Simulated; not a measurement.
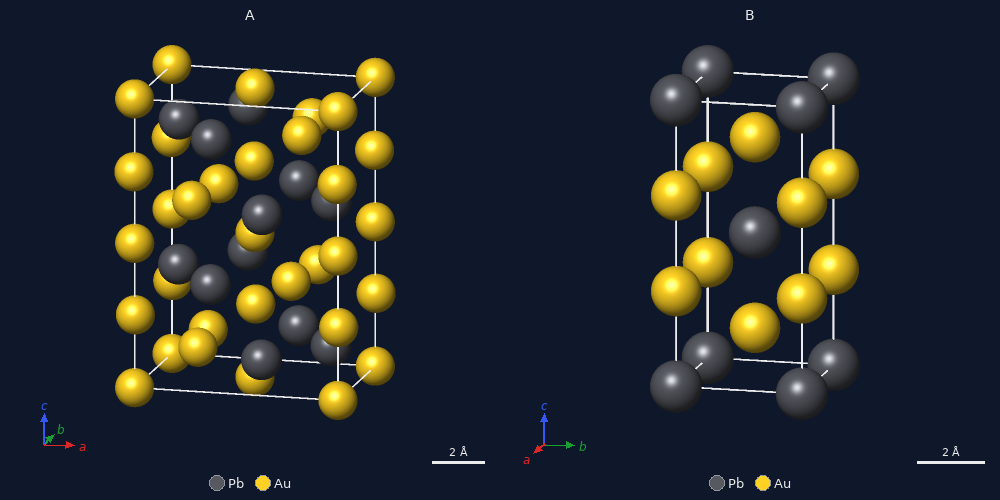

Two structures of PbAu$_{2}$, each relaxed to rest (conventional cells in solid outline, small ones repeated, not to one scale). Method: DFT PBE, scalar-relativistic, plane waves, PAW, without spin polarisation.

> Which two forms are compared?

A: 24 atoms a cell on a primitive orthorhombic lattice, Pbcn. B: 6 atoms a cell on a body-centred tetragonal lattice, I4/mmm.

> Compare their energies: which is lower?

A is lower, by 81 meV/atom at this level of theory (energies at zero smearing). Volumes: A 22.2, B 22.3 Å³/atom.

One or both may be structure types tried for this composition rather than known phases.

Timing: of two timed runs behind this (PBE cell relaxation), the shorter took 2.3 min of wall time and the longer 14 min, on 1 to 4 threads of Intel Xeon Platinum 8375C (Ice Lake), where recorded. Some shared hosts; development build.
